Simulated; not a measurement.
InP: single-point calculation

The run: single-point calculation of InP (slab, 16 atoms in the cell). Method and program: DFT PBE+D3(BJ), scalar-relativistic, plane waves, PAW, no spin polarisation.

The structure derives from an entry of the Crystallography Open Database. It belongs to a series of runs on one base structure; here: the slab at its places in the relaxed adsorbed structure. Figures and captions count atoms from 1; the log counts them from 0 in places.

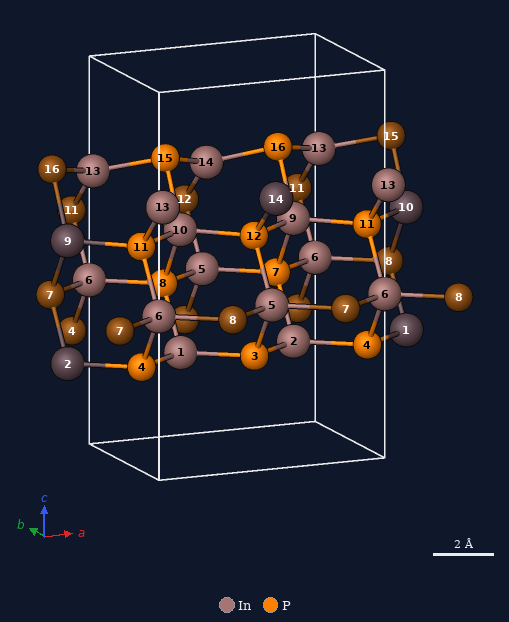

**Figure 1.** The structure as given in the input (ball-and-stick view of the cell of the calculation, with the vacuum cut short, seen slightly off an axis; neighbours outside the cell are drawn fainter; atoms are numbered from 1 in the order of the input). An atom can appear more than once, as a periodic image. Near neighbours in the periodic cell (some may lie outside the picture): In has 3 P at 2.51 to 2.55 Å; P has 3 In at 2.52 to 2.56 Å; In has 4 P at 2.55 to 2.62 Å; P has 4 In at 2.51 to 2.62 Å.

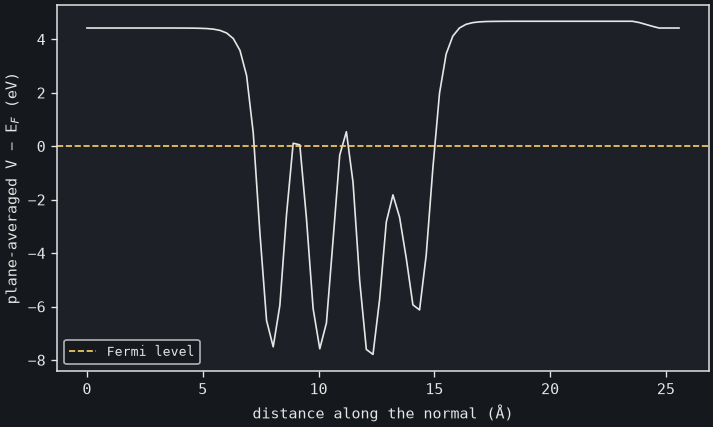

**Figure 2.** Plane average of the electrostatic potential energy of an electron across the cell, from the Fermi level. The vacuum level lies 4.67 eV above the Fermi level on the upper side and 4.42 eV on the lower.

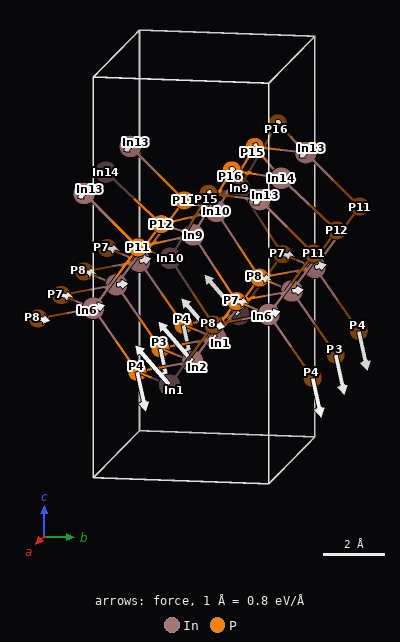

**Figure 3.** Forces on the atoms as white arrows (ball-and-stick view of the cell of the calculation, with the vacuum cut short, seen slightly off an axis; neighbours outside the cell are drawn fainter; atoms are numbered from 1 in the order of the input); the smallest are left out. The largest act on In1, In2 (1.44 eV/Å); P3 (1.16 eV/Å); P4 (1.14 eV/Å). The geometry is not a stationary point of this energy.

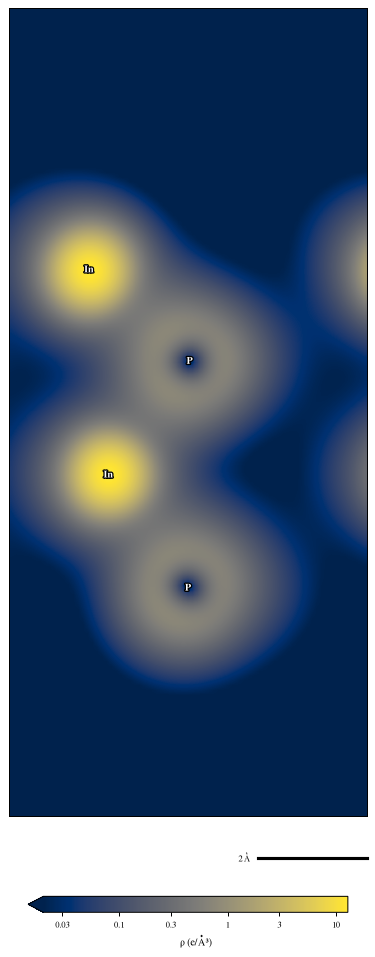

**Figure 4.** Valence electron density on the (100) plane of the calculation cell, a cut from vacuum to vacuum. In–P (2.51 Å): ρ is about 0.47 e/Å³ halfway. In–P (2.55 Å): ρ is about 0.42 e/Å³ halfway. The density dies away to nearly zero in the vacuum. The plotted fields are those of the smooth pseudo-waves, so they aren't physical inside the PAW spheres.

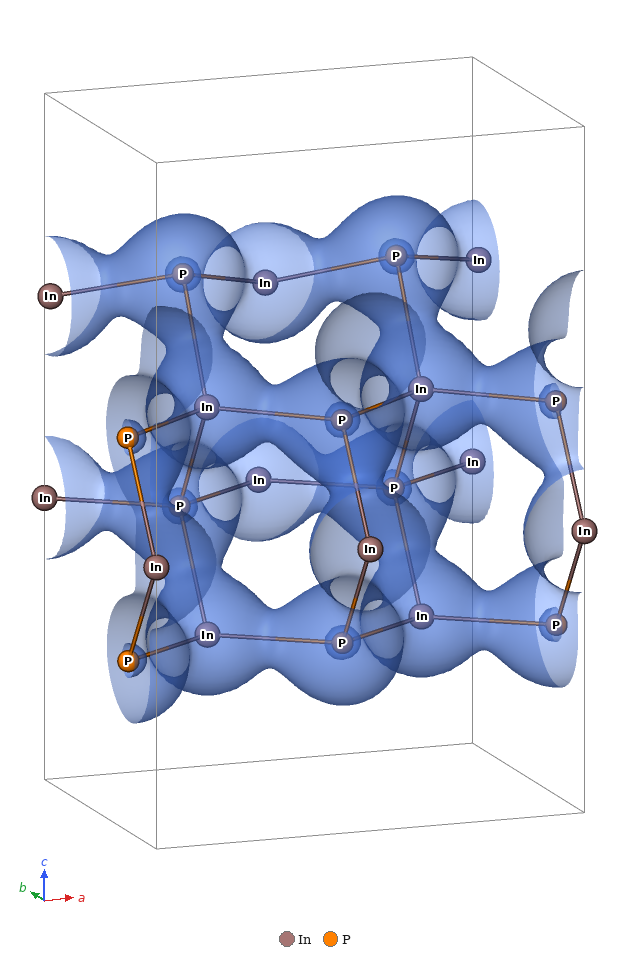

**Figure 5.** Isosurface of the valence electron density at 0.3 e/Å³ (blue), seen slightly off an axis. Sticks mark near contacts. At this value the density is joined into sheets; it holds about 80 % of the electrons treated as valence (semicore included). On the grid the lowest density along these lines, outside the cores, is 0.47 e/Å³ (In–P, 2.51 Å), 0.44 e/Å³ (In–P, 2.55 Å) and 0.38 e/Å³ (In–P, 2.62 Å).

These pictures come from the run below.

## Input
```yaml
crystal:
  lattice:
    - [8.3347933365, 0.0, 0.0]
    - [0.0, 5.893588888, 0.0]
    - [0.0, 0.0, 25.8528950024]
  atoms:
    - { symbol: In, position: [0.25, 0.5, 0.309443101] }
    - { symbol: In, position: [0.75, 0.5, 0.309443101] }
    - { symbol: P, position: [0.5, 0.25, 0.309443101] }
    - { symbol: P, position: [0.0, 0.25, 0.309443101] }
    - { symbol: In, position: [0.5, 0.0, 0.3900413603] }
    - { symbol: In, position: [0.0, 0.0, 0.3900413603] }
    - { symbol: P, position: [0.75, 0.75, 0.3900413603] }
    - { symbol: P, position: [0.25, 0.75, 0.3900413603] }
    - { symbol: In, position: [0.7500822297, 0.5032476976, 0.4744132099] }
    - { symbol: In, position: [0.2495937314, 0.5031679289, 0.4743883113] }
    - { symbol: P, position: [-0.000146349, 0.2547016995, 0.4714150298] }
    - { symbol: P, position: [0.4998525546, 0.2550537802, 0.4710193655] }
    - { symbol: In, position: [8.58303e-05, -0.0523521841, 0.5390779037] }
    - { symbol: In, position: [0.4998652805, -0.0605745846, 0.5362184713] }
    - { symbol: P, position: [0.2505545123, 0.7223814084, 0.5600039541] }
    - { symbol: P, position: [0.7493118167, 0.7228051608, 0.5599955799] }
basis:
  ecutwfc: 420
kpoints:
  mp_grid: { grid: [2, 3, 1] }
hamiltonian:
  xc: pbe
  dispersion: d3bj
scf:
  occupations: { method: gaussian, width: 0.05 }
output:
  forces: true
  eigenvalues: true
  write_density: true
  volumetric_format: npy
efield:
  axis: 3
  dipole_correction: true
  ramp_width: 0.04
```

Run as:
```bash
dft run input.yaml --threads 4 --pin off --max-ram 10240MiB --backend cpu --events-out ev --progress --plain --runs-dir out
```

## What the program printed
```
Engine: dft, aarch64-unknown-linux-gnu
Pseudopotentials: kind: paw
Pseudopotential: In, paw, valence charge 13, recommended cutoff 420 eV (normal), In.paw
Pseudopotential: P, paw, valence charge 5, recommended cutoff 420 eV (normal), P.paw
Functional definition: PBE
  parameter kappa = 0.804
  parameter beta = 0.06672455060314922
  exchange = pbe_x(kappa = kappa, mu = beta*pi^2/3)
  correlation = pbe_c(beta = beta)
Crystal: 16 atoms, lattice volume = 1269.942 Å³
Basis set: ecut = 420 eV, 24763 PW (Γ), exchange–correlation on 120×80×360 points (8 copies of the dense FFT grid, shifted against one another)
Bands: 88, of which v1, the nominal top of the filled ones, is band 72 counted from 1 (71 counted from 0)
Symmetry: 1 space group operations
Space group: P1 (ITA 1), of the structure as read, at distance tolerance 1.1e-4 Å
k-points: 4 of 6 (time reversal used)
Non-local potential: In, projectors of the file, l = 0: 2, l = 1: 2, l = 2: 2, l = 3: 2
Non-local potential: P, projectors of the file, l = 0: 2, l = 1: 2, l = 2: 2
PAW form: soft (Blöchl's): semilocal exchange-correlation on the pseudo side does not see the compensation charge
PAW one-centre angular grid: In, 590 points (default); XC on 64 Gauss nodes
PAW one-centre angular grid: P, 110 points (default); XC on 64 Gauss nodes
Initial density: superposition of atomic densities (neutral atoms: chi_scale 0, normalization atom), corrected by the library's trained network
Initial wavefunctions: pseudopotential atomic-orbital guess
Functional: x = pbe(κ = 0.804, μ = 0.2195149727645171), c = pbe(β = 0.06672455060314922)
SCF iter   1: F=—  HF=-50830.612697 eV  |F-HF|=—  |Δ(HF+E_count)|=         —  Δρ=1.30e-3  dr2=9.55e-2  ethr=1.77e-3  p=-0.054 e·Å  D=-7.65e-3 V/Å  ΔV_dip=0.20 eV  dr2_dipole=7.41e-3  V_vac-E_F(+/−)=4.66/4.46 eV  ⟨swp⟩=8.5  Hψ=1749  notcnv=0  defer=14
efield: sawtooth ramp at fractional position 0.9147 (placed from the atoms, in the widest stretch of the axis that holds none; the zero of the levels goes with the place), width 0.0400; the density the first Hamiltonian is built on has a dipole p = -0.054 e·Å; the dipole correction subtracts the counter field D = -7.65e-3 V/Å, which shifts the + side's vacuum level by +0.20 eV against the − side's; the planar-averaged density in the ramp window peaks in size at 7.7e-7 e/Å³
preconditioner: auto → Resta (q_TF=auto, 1.898 Å⁻¹)  ε∞=2.0  [insulator: Δε(μ)=0.730 eV  Ē_g=12.729 eV  σ=0.050 eV  W_gap=1.00  n_scr=144 (ndim 8)  ℏωp=12.5 eV  f_vac=0.623  D(μ)=0.00/eV (n_scr^D=0)  ε∞_Penn≈2.0  vacuum switching on, ρ_ref=1.2e-2 e/Å³]
SCF iter   2: F=—  HF=-50830.620040 eV  |F-HF|=—  |Δ(HF+E_count)|=   7.34e-3  Δρ=1.11e-3  dr2=1.25e-1  ethr=6.64e-5  p=-0.136 e·Å  D=-1.94e-2 V/Å  ΔV_dip=0.50 eV  dr2_dipole=3.66e-2  V_vac-E_F(+/−)=4.89/4.39 eV  ⟨swp⟩=4.0  Hψ=799  notcnv=0  defer=41
SCF iter   3: F=—  HF=-50830.609116 eV  |F-HF|=—  |Δ(HF+E_count)|=   1.09e-2  Δρ=5.48e-4  dr2=4.03e-2  ethr=6.64e-5  p=-0.036 e·Å  D=-5.18e-3 V/Å  ΔV_dip=0.13 eV  dr2_dipole=1.48e-2  V_vac-E_F(+/−)=4.62/4.49 eV  ⟨swp⟩=3.2  Hψ=414  notcnv=0  defer=41
SCF iter   4: F=—  HF=-50830.605710 eV  |F-HF|=—  |Δ(HF+E_count)|=   3.41e-3  Δρ=2.91e-4  dr2=3.15e-3  ethr=2.80e-5  p=-0.074 e·Å  D=-1.06e-2 V/Å  ΔV_dip=0.27 eV  dr2_dipole=5.02e-5  V_vac-E_F(+/−)=4.69/4.42 eV  ⟨swp⟩=2.2  Hψ=395  notcnv=0  defer=41
SCF iter   5: F=—  HF=-50830.605939 eV  |F-HF|=—  |Δ(HF+E_count)|=   2.29e-4  Δρ=1.34e-4  dr2=3.67e-4  ethr=2.18e-6  p=-0.071 e·Å  D=-1.01e-2 V/Å  ΔV_dip=0.26 eV  dr2_dipole=1.08e-6  V_vac-E_F(+/−)=4.68/4.42 eV  ⟨swp⟩=2.0  Hψ=415  notcnv=0  defer=41
SCF iter   6: F=—  HF=-50830.606139 eV  |F-HF|=—  |Δ(HF+E_count)|=   2.00e-4  Δρ=4.56e-5  dr2=5.37e-5  ethr=2.55e-7  p=-0.070 e·Å  D=-9.92e-3 V/Å  ΔV_dip=0.26 eV  dr2_dipole=1.88e-6  V_vac-E_F(+/−)=4.68/4.42 eV  ⟨swp⟩=2.0  Hψ=407  notcnv=0  defer=41
SCF iter   7: F=—  HF=-50830.606007 eV  |F-HF|=—  |Δ(HF+E_count)|=   1.32e-4  Δρ=1.47e-5  dr2=4.10e-6  ethr=3.73e-8  p=-0.069 e·Å  D=-9.78e-3 V/Å  ΔV_dip=0.25 eV  dr2_dipole=5.87e-8  V_vac-E_F(+/−)=4.67/4.42 eV  ⟨swp⟩=2.0  Hψ=599  notcnv=0  defer=41
SCF iter   8: F=—  HF=-50830.606010 eV  |F-HF|=—  |Δ(HF+E_count)|=   3.25e-6  Δρ=4.86e-6  dr2=5.04e-7  ethr=2.85e-9  p=-0.069 e·Å  D=-9.80e-3 V/Å  ΔV_dip=0.25 eV  dr2_dipole=7.48e-11  V_vac-E_F(+/−)=4.67/4.42 eV  ⟨swp⟩=3.2  Hψ=502  notcnv=0  defer=41
SCF iter   9: F=-50830.606011 eV  HF=-50830.606011 eV  |F-HF|=3.45e-8  |Δ(HF+E_count)|=   4.97e-7  Δρ=1.74e-6  dr2=7.98e-8  ethr=6.94e-11  p=-0.069 e·Å  D=-9.80e-3 V/Å  ΔV_dip=0.25 eV  dr2_dipole=4.53e-10  V_vac-E_F(+/−)=4.67/4.42 eV  ⟨swp⟩=17.2  Hψ=2233  notcnv=0
SCF 1 converged in 9 iterations: F = -50830.606011 eV  dr2 = 7.98e-8
  greatest PAW one-centre occupation: 0.982 electrons in one spin orbital (limit 2), on the In atom at site 0 (counted from 0), in its partial waves of l = 2
SCF converged after 9 iterations
Free energy (F): -50830.606011 eV
Harris-Foulkes:  -50830.606011 eV  (|F-HF|=3.45e-8)
Internal energy: -50830.606011 eV  (E = F + TS)
E sigma→0 (E₀):  -50830.606011 eV
Fermi energy:    -0.793204 eV
Dipole field:    D = -0.009788 V/Å  (p = -0.068693 e·Å, saw-weighted, corrected)
Work function:   Φ+ = 4.6745 eV   Φ− = 4.4215 eV
Levels:          The Fermi level and band energies are counted from a zero that moves with the ramp; work functions are not
--- Per-component energies (eV) ---
  E_band       = -1566.818086
  E_kinetic    = 2491.474171
  E_local      = -89734.015617  (includes V_loc(G=0)·N_el)
  E_nonlocal   = 3209.852575
  E_hartree    = 43111.886962
  E_xc         = -2205.482572
  E_vxc        = -1268.280971  (∫ρ·V_xc dr)
  E_paw        = -37795.717929  (= ΣΔE_a)
  E_vpaw       = -2489.436775  (= ΣTr[D̂ρ^β])
  E_aug_tail   = 0.000233  (compensation charges beyond the density's cutoff)
  E_efield     = 0.000336  (sawtooth field / dipole correction)
  E_vefield    = -0.200071  (∫n·V_field dr)
  E_ewald      = 30094.919565
  E_disp       = -3.523735  (pairwise vdW)
  E_smearing   = -0.000000  (= −TS)
  E_closure    = -0.000000  (closes the sum)
  Σ components = -50830.606011   (vs F -50830.606011, Δ=0.00e0)
--- Forces (eV/Å), atoms counted from 1 ---
  atom   1  In     0.00774487    -0.95552529     1.07459389
  atom   2  In    -0.00797841    -0.95521287     1.07476286
  atom   3  P     -0.00013386     0.24695743    -1.12883675
  atom   4  P     -0.00004704     0.24483823    -1.10902949
  atom   5  In     0.00027414     0.35163270     0.05245302
  atom   6  In    -0.00035082     0.34840333     0.10658442
  atom   7  P     -0.00082806     0.35373284    -0.06037387
  atom   8  P     -0.00051438     0.35462738    -0.06071714
  atom   9  In     0.02731065     0.02969856    -0.04173322
  atom  10  In    -0.02495660     0.02944371    -0.04443679
  atom  11  P      0.00006606     0.00864826     0.00904980
  atom  12  P      0.00045998     0.04850673     0.02023627
  atom  13  In    -0.00541535    -0.19237121    -0.15955279
  atom  14  In     0.00011663    -0.01471951     0.00719313
  atom  15  P     -0.06174209     0.05321475     0.13049001
  atom  16  P      0.06599458     0.04813593     0.12929530
  max |Σ_I F_I| component: 2.13e-5 eV/Å
--- Band table (eV) ---
  k-point 0: bands = ["-15.5359", "-15.5150", "-15.4819", "-15.4789", "-15.4579", "-15.4529", "-15.4476", "-15.4289", "-15.4082", "-15.3885", "-15.3739", "-15.3707", "-15.3624", "-15.3460", "-15.3413", "-15.3240", "-15.3046", "-15.2982", "-15.2938", "-15.2704", "-15.2680", "-15.2555", "-15.2476", "-15.2351", "-15.2320", "-15.2297", "-15.2213", "-15.1971", "-15.1879", "-15.1776", "-15.1755", "-15.1731", "-15.1655", "-15.1622", "-15.1601", "-15.1515", "-15.1013", "-15.0833", "-15.0812", "-15.0561", "-12.1460", "-11.2106", "-10.7495", "-10.6727", "-10.3240", "-10.0525", "-10.0502", "-9.8364", "-6.5516", "-6.3750", "-6.3109", "-5.9982", "-5.8511", "-5.8047", "-4.6144", "-3.9504", "-3.8061", "-3.5342", "-3.3825", "-3.3114", "-3.1072", "-3.0794", "-2.9109", "-2.7602", "-2.7550", "-2.3598", "-2.0213", "-1.9515", "-1.5165", "-1.3575", "-1.3234", "-1.1608", "-0.4256", "-0.1380", "0.2729", "0.6923", "0.9661", "1.2067", "1.6080", "1.6276", "1.7995", "1.8225", "1.9969", "2.1059", "2.3505", "2.7677", "2.9775", "3.2812"]
  k-point 1: bands = ["-15.5337", "-15.5127", "-15.4686", "-15.4624", "-15.4524", "-15.4482", "-15.4456", "-15.4335", "-15.4057", "-15.3882", "-15.3742", "-15.3633", "-15.3624", "-15.3612", "-15.3380", "-15.3229", "-15.3104", "-15.3037", "-15.3015", "-15.2738", "-15.2627", "-15.2577", "-15.2444", "-15.2419", "-15.2353", "-15.2338", "-15.2269", "-15.2072", "-15.2025", "-15.1870", "-15.1845", "-15.1747", "-15.1709", "-15.1576", "-15.1555", "-15.1429", "-15.1012", "-15.0818", "-15.0803", "-15.0560", "-11.7792", "-11.0464", "-10.7711", "-10.6505", "-10.5957", "-10.4209", "-10.0082", "-9.7797", "-6.6110", "-6.4421", "-6.3277", "-6.2243", "-6.1870", "-5.8917", "-5.0489", "-3.9409", "-3.6483", "-3.5865", "-3.3817", "-3.1963", "-2.9052", "-2.7364", "-2.6881", "-2.5050", "-2.4756", "-2.1799", "-1.9767", "-1.8279", "-1.7921", "-1.6242", "-1.3740", "-1.2433", "-0.2365", "-0.1763", "0.5281", "0.6828", "0.9099", "1.3987", "1.6401", "1.6564", "1.8189", "2.0879", "2.1301", "2.5926", "2.6772", "3.1650", "3.2201", "3.3605"]
  k-point 2: bands = ["-15.5216", "-15.5205", "-15.4687", "-15.4666", "-15.4616", "-15.4591", "-15.4292", "-15.4289", "-15.4027", "-15.3979", "-15.3865", "-15.3861", "-15.3613", "-15.3588", "-15.3219", "-15.3194", "-15.3070", "-15.3062", "-15.2706", "-15.2695", "-15.2596", "-15.2586", "-15.2488", "-15.2470", "-15.2396", "-15.2379", "-15.2051", "-15.2048", "-15.1847", "-15.1838", "-15.1777", "-15.1769", "-15.1655", "-15.1649", "-15.1610", "-15.1596", "-15.0936", "-15.0925", "-15.0707", "-15.0698", "-11.7239", "-11.7093", "-10.8418", "-10.8382", "-10.1222", "-10.1117", "-9.9096", "-9.9040", "-6.5363", "-6.5275", "-6.0863", "-6.0626", "-5.0570", "-5.0435", "-4.1283", "-4.1075", "-3.9939", "-3.9699", "-3.5165", "-3.5096", "-3.4241", "-3.4130", "-3.1849", "-3.1834", "-2.5545", "-2.5411", "-2.4365", "-2.4153", "-1.8918", "-1.8830", "-1.3377", "-1.3221", "-0.0703", "-0.0573", "0.8783", "0.9727", "1.4368", "1.4852", "1.9088", "1.9228", "2.2184", "2.2310", "2.4201", "2.4405", "2.9187", "2.9420", "3.1936", "3.2201"]
  k-point 3: bands = ["-15.5206", "-15.5187", "-15.4613", "-15.4581", "-15.4526", "-15.4492", "-15.4308", "-15.4306", "-15.3915", "-15.3878", "-15.3845", "-15.3840", "-15.3649", "-15.3630", "-15.3236", "-15.3227", "-15.3116", "-15.3109", "-15.2727", "-15.2723", "-15.2595", "-15.2589", "-15.2539", "-15.2523", "-15.2422", "-15.2416", "-15.2140", "-15.2139", "-15.1952", "-15.1950", "-15.1829", "-15.1826", "-15.1678", "-15.1675", "-15.1548", "-15.1538", "-15.0927", "-15.0916", "-15.0705", "-15.0696", "-11.3926", "-11.3807", "-10.7408", "-10.7397", "-10.4696", "-10.4533", "-10.1200", "-10.1154", "-6.2396", "-6.2118", "-6.0455", "-6.0377", "-5.4566", "-5.4400", "-4.9332", "-4.9210", "-3.7921", "-3.7834", "-3.6803", "-3.6653", "-3.1199", "-3.1083", "-2.7624", "-2.7505", "-2.5460", "-2.5325", "-2.2201", "-2.2067", "-1.7855", "-1.7801", "-1.2492", "-1.2359", "-0.1005", "-0.0972", "0.8591", "1.0149", "1.5362", "1.5709", "2.0079", "2.0219", "2.4884", "2.5219", "3.0667", "3.0740", "3.2755", "3.2912", "3.6190", "3.6244"]
```

## Key numbers

| quantity | value |
| --- | --- |
| outcome | converged |
| electrons treated | 144 |
| free energy | −50830.6060 eV |
| vacuum level above the Fermi level, top face | 4.67 eV |
| vacuum level above the Fermi level, bottom face | 4.42 eV |
| Fermi energy | −0.793 eV |
| gap on the k-point mesh | 0.74 eV |
| vacuum level above the Fermi level (upper face) | 4.67 eV |
| largest force (length of the vector) | 1.438 eV/Å |
| hardware | 4 threads of Arm Neoverse V2, 24 GiB of memory available, shared host |
| wall time | 18 s (CPU time 56 s) |
| peak memory | 2 GiB |
